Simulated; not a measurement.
# Calculations on ZnS

**1. Relaxation**

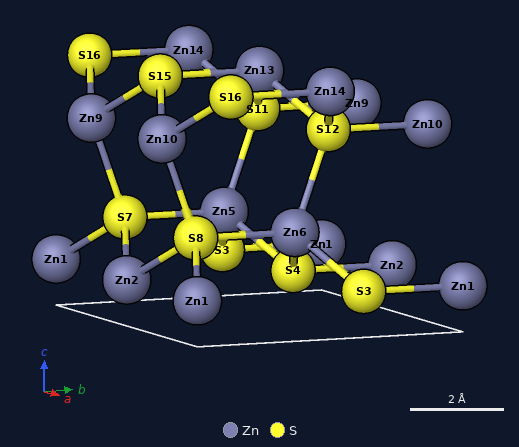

A slab of composition ZnS (cut from the P6_3mc phase), before the constrained relaxation. A ball-and-stick model of the cell of the calculation, outlined in the plane, without the vacuum (origin shifted), seen slightly off an axis.

Case: clean slab, lower planes held. The slab is the (1 0 0) face of ZnS. 8 atoms are held fixed.

Method: DFT PBE+D3(BJ), scalar-relativistic, plane waves, PAW.

The input:
```yaml
crystal:
  lattice:
    - [7.5878855742, 0.0, 0.0]
    - [0.0, 6.2354893669, 0.0]
    - [0.0, 0.0, 20.3808677788]
  atoms:
    - { symbol: Zn, position: [0.5, 0.9943873708, 0.3925249939] }
    - { symbol: Zn, position: [0.0, 0.9943873708, 0.3925249939] }
    - { symbol: S, position: [0.5, 0.6206126292, 0.3925249939] }
    - { symbol: S, position: [0.0, 0.6206126292, 0.3925249939] }
    - { symbol: Zn, position: [0.75, 0.4943873708, 0.4462624969] }
    - { symbol: Zn, position: [0.25, 0.4943873708, 0.4462624969] }
    - { symbol: S, position: [0.75, 0.1206126292, 0.4462624969] }
    - { symbol: S, position: [0.25, 0.1206126292, 0.4462624969] }
    - { symbol: Zn, position: [0.75, 0.9943873708, 0.5537375031] }
    - { symbol: Zn, position: [0.25, 0.9943873708, 0.5537375031] }
    - { symbol: S, position: [0.75, 0.6206126292, 0.5537375031] }
    - { symbol: S, position: [0.25, 0.6206126292, 0.5537375031] }
    - { symbol: Zn, position: [0.0, 0.4943873708, 0.6074750061] }
    - { symbol: Zn, position: [0.5, 0.4943873708, 0.6074750061] }
    - { symbol: S, position: [0.0, 0.1206126292, 0.6074750061] }
    - { symbol: S, position: [0.5, 0.1206126292, 0.6074750061] }
basis:
  ecutwfc: 420
kpoints:
  mp_grid: { grid: [2, 3, 1] }
hamiltonian:
  xc: pbe
  dispersion: d3bj
scf:
  occupations: { method: gaussian, width: 0.05 }
output:
  forces: true
  eigenvalues: true
  write_density: true
  write_potential: true
  elf: true
  volumetric_format: npy
relax:
  adjacent_minimum: "off"
  f_tol: 0.03
  max_steps: 70
  constraints: [{ sites: [0, 1, 2, 3, 4, 5, 6, 7] }]
efield:
  axis: 3
  dipole_correction: true
  ramp_width: 0.04
```

Command:
```bash
dft run input.yaml --threads 4 --pin off --max-ram 10240MiB --backend cpu --events-out ev --progress --plain --runs-dir out
```

> What does the optimiser find from here?

After 4 geometry steps the energy has fallen by 0.940 eV per cell of the calculation. Largest force component: 1.2 eV/Å at the start, 0.016 eV/Å at the end. The largest moves, 0.59 Å, are those of Zn13 and Zn14. Zn13 goes at 39° to the normal (−c side). By element the largest moves are Zn 0.59 Å, S 0.22 Å. The cell stays as it was. Among the contacts that change: Zn13–S15 2.331 → 2.210 Å, S7–Zn9 2.328 → 2.429 Å, S11–Zn13 2.328 → 2.268 Å, Zn5–S11 2.328 → 2.383 Å. Among the angles between lasting bonds that change: Zn6–S12–Zn13 109.2° → 94.9°, S11–Zn14–S16 109.8° → 122.5°, Zn9–S16–Zn14 109.8° → 97.9°. Cost: 33 s on 4 threads of Intel(R) Xeon(R) 6975P-C (Granite Rapids), on a shared host, peak memory 1.7 GiB.

History of the run:

```
step  E − E(0), meV/atom  largest force component, eV/Å
   0                0.00                         1.2057
   1              -36.31                         0.7187
   2              -54.84                         0.3122
   3              -58.62                         0.0659
   4              -58.74                         0.0157
```

After the run, drawn alike:

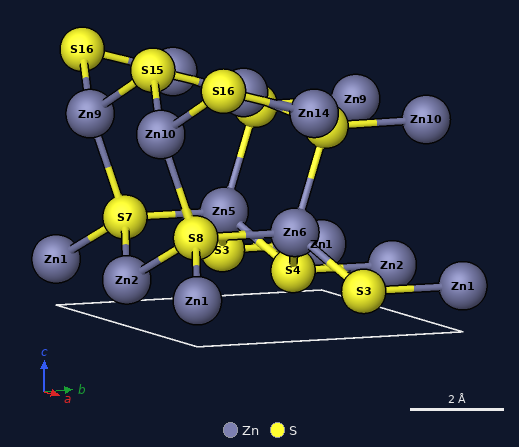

**2. Relaxation**

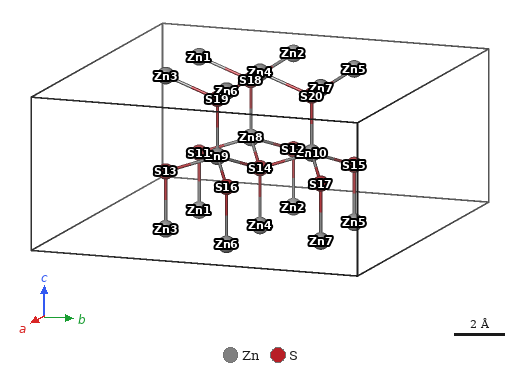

This is the input geometry for a relaxation of a wire of composition ZnS. Style: ball-and-stick. Shown: the cell of the calculation, with the vacuum cut short, slightly off an axis.

Case: wire along [0 0 1], 20 atoms a period.

All numbers below come from an electronic-structure code, DFT PBE, scalar-relativistic, plane waves, PAW.

Input
```yaml
crystal:
  lattice:
    - [16.7, 0.0, 0.0]
    - [0.0, 16.0, 0.0]
    - [0.0, 0.0, 6.305333401]
  atoms:
    - { symbol: Zn, position: [0.3848654803, 0.2918565881, 0.0052197925], spin: 0.3 }
    - { symbol: Zn, position: [0.2697309606, 0.5, 0.0052197925], spin: 0.3 }
    - { symbol: Zn, position: [0.6151345197, 0.2918565881, 0.0052197925], spin: 0.3 }
    - { symbol: Zn, position: [0.5, 0.5, 0.0052197925], spin: 0.3 }
    - { symbol: Zn, position: [0.3848654803, 0.7081434119, 0.0052197925], spin: 0.3 }
    - { symbol: Zn, position: [0.7302690394, 0.5, 0.0052197925], spin: 0.3 }
    - { symbol: Zn, position: [0.6151345197, 0.7081434119, 0.0052197925], spin: 0.3 }
    - { symbol: Zn, position: [0.3848654803, 0.4306188627, 0.5052197925], spin: 0.3 }
    - { symbol: Zn, position: [0.6151345197, 0.4306188627, 0.5052197925], spin: 0.3 }
    - { symbol: Zn, position: [0.5, 0.6387622746, 0.5052197925], spin: 0.3 }
    - { symbol: S, position: [0.3848654803, 0.2918565881, 0.3797802075], spin: 0.3 }
    - { symbol: S, position: [0.2697309606, 0.5, 0.3797802075], spin: 0.3 }
    - { symbol: S, position: [0.6151345197, 0.2918565881, 0.3797802075], spin: 0.3 }
    - { symbol: S, position: [0.5, 0.5, 0.3797802075], spin: 0.3 }
    - { symbol: S, position: [0.3848654803, 0.7081434119, 0.3797802075], spin: 0.3 }
    - { symbol: S, position: [0.7302690394, 0.5, 0.3797802075], spin: 0.3 }
    - { symbol: S, position: [0.6151345197, 0.7081434119, 0.3797802075], spin: 0.3 }
    - { symbol: S, position: [0.3848654803, 0.4306188627, 0.8797802075], spin: 0.3 }
    - { symbol: S, position: [0.6151345197, 0.4306188627, 0.8797802075], spin: 0.3 }
    - { symbol: S, position: [0.5, 0.6387622746, 0.8797802075], spin: 0.3 }
basis:
  ecutwfc: 420
kpoints:
  mp_grid: { grid: [1, 1, 5] }
hamiltonian:
  xc: pbe
scf:
  occupations: { method: gaussian, width: 0.05 }
  lower_state_search: "off"
output:
  forces: true
  stress: true
  eigenvalues: true
  populations: true
  write_density: true
  write_potential: true
  elf: true
  volumetric_format: npy
magnetization:
  spin_polarized: true
relax:
  adjacent_minimum: "off"
  f_tol: 0.02
  max_steps: 45
  cell: { fix: [a, b, alpha, beta, gamma], stress_tol: 0.03 }
```

Run as
```bash
dft run input.yaml --threads 4 --pin off --max-ram 11264MiB --backend cpu --events-out ev --progress --plain --runs-dir out
```

**Where does the relaxation end?**

After 8 accepted moves (9 points after the start) the energy has fallen by 5.589 eV per cell of the calculation. The largest force component goes from 1.7 to 0.0068 eV/Å. The SCF was repeated once at an unchanged geometry on a basis and grid sized afresh for the cell, which shifted the energy by 3.5 meV per cell of the calculation at most. The largest moves relative to the centre of the atoms, 0.69 Å, are those of Zn1, Zn2, Zn3, Zn5, Zn6 and Zn7. Largest moves by element: Zn 0.69 Å, S 0.28 Å. Along the periodic axis the drawn cell goes c 6.305 → 6.455 Å (+2.4 %). Among the contacts that change: Zn1–S11 2.362 → 2.103 Å, Zn10–S14 2.357 → 2.537 Å, Zn1–S18 2.357 → 2.245 Å, Zn4–S18 2.357 → 2.433 Å. Among the angles between lasting bonds that change: S16–Zn6–S19 109.6° → 152.0°, Zn3–S19–Zn6 109.3° → 80.6°, Zn3–S13–Zn9 109.6° → 81.3°. The program noted that the starting moments weren't kept. The run took 11 min on 4 threads of Intel(R) Xeon(R) Platinum 8259CL CPU @ 2.50GHz (Skylake/Cascade Lake), on a shared host, peak memory 4 GiB.

Step by step:

```
step  E − E(0), meV/atom  largest force component, eV/Å                      note
   0                0.00                         1.6810                          
   1             -141.22                         1.3754                          
   2             -227.35                         0.8627                          
   3             -267.17                         0.3451                          
   4             -276.19                         0.1947                          
   5             -276.72                         0.3084                          
   6             -278.88                         0.1653                          
   7             -279.27                         0.0310                          
   8             -279.30                         0.0068                          
   9             -279.47                         0.0068  same geometry, new basis
```

After the run, drawn alike:

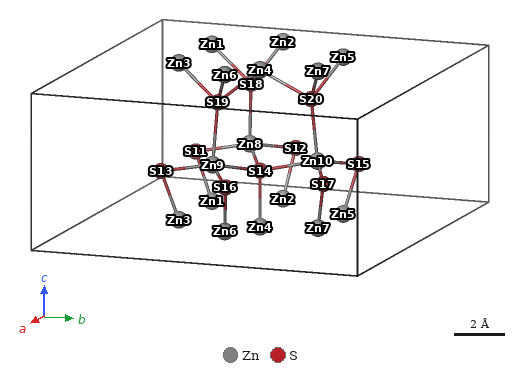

**3. A change**

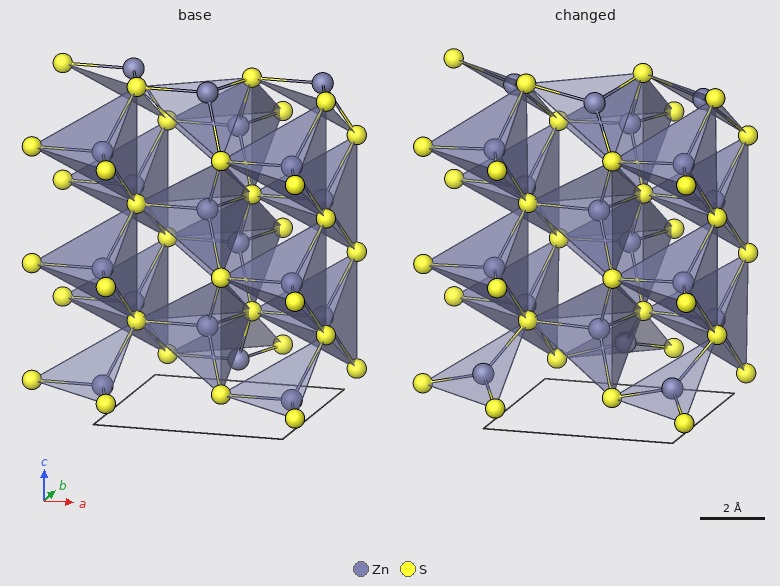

Left: a (1 1 0) slab of ZnS as cut from the relaxed bulk. Right: the same structure after one change, at the same scale. Style: polyhedral. Shown: the cell of the calculation, outlined in the plane, without the vacuum, slightly off an axis.

Level of theory: DFT PBEsol, scalar-relativistic, plane waves, PAW. (plane-wave cutoff 420 eV; occupations gaussian; no spin polarisation) The k-mesh is chosen for each cell (12×12×6, 5×4×1). Smearing widths differ between the runs.

The atoms of the slab are relaxed at the bulk's in-plane cell.

### What does the change do?

The surface energy (mean of the two faces) falls from 0.88 to 0.48 J/m². The top spacing, between the Zn2S2 and Zn2S2 planes, goes from 1.89 to 1.70 Å (−10.3 %), the bottom one (Zn2S2 to Zn2S2) from 1.89 to 1.70 Å (−10.3 %). The top plane rumples by 0.57 Å. The cell stays as it was. The largest moves relative to the layer's centre, 0.60 Å, are those of Zn atoms. Largest moves by element: Zn 0.60 Å, S 0.15 Å. Some distances before and after: S–Zn 2.320 → 2.235 to 2.349 Å.
